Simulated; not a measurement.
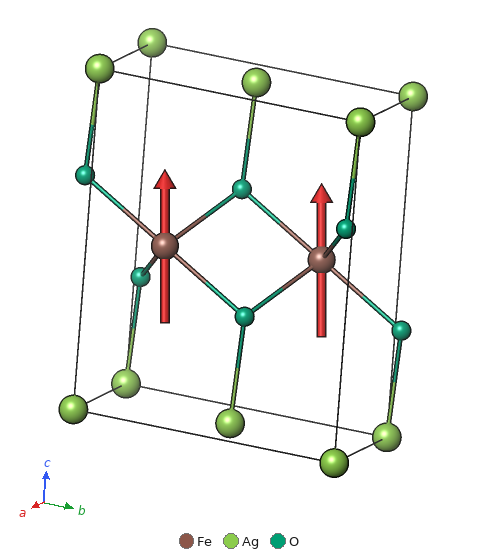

Figure: ball-and-stick view slightly off an axis. One cell (the run's own, in a reduced setting) is framed, with atoms on its boundary repeated. Arrows are the site magnetic moments above 0.25 μB (those induced on non-metal atoms are left out); longer means larger, and red and blue are up and down (without spin-orbit coupling the axis itself is arbitrary).

This is the lowest state found for FeAgO$_{2}$. Computational set-up: DFT, PAW plane waves, r2SCAN+U, plane-wave cutoff 500 eV, k-points about 0.34 Å⁻¹ apart, Fermi-Dirac smearing of 0.1 eV, U_eff = 2.29 eV on Fe d, collinear spins.

Q: What is the magnetic arrangement?

A: Ferromagnetic (within this cell). Site moments: 2 Fe +4.0 μB. The net spin moment of the whole cell is 10.0 μB, including what lies between the atoms and on sites without an arrow.

The structure comes from a structure as deposited in the Crystallography Open Database, scaled to 104.7 % of the listed volume. Relaxation method: DFT, PAW plane waves, r2SCAN+U.

The run behind this (8 atoms in its input) needed 2.9 min on 2 threads (processor not recorded). The command was `dft run input.yaml --threads 2 --pin off --max-ram 4096MiB --backend cpu --events-out ev --progress --plain --runs-dir out`. The program was a development build.
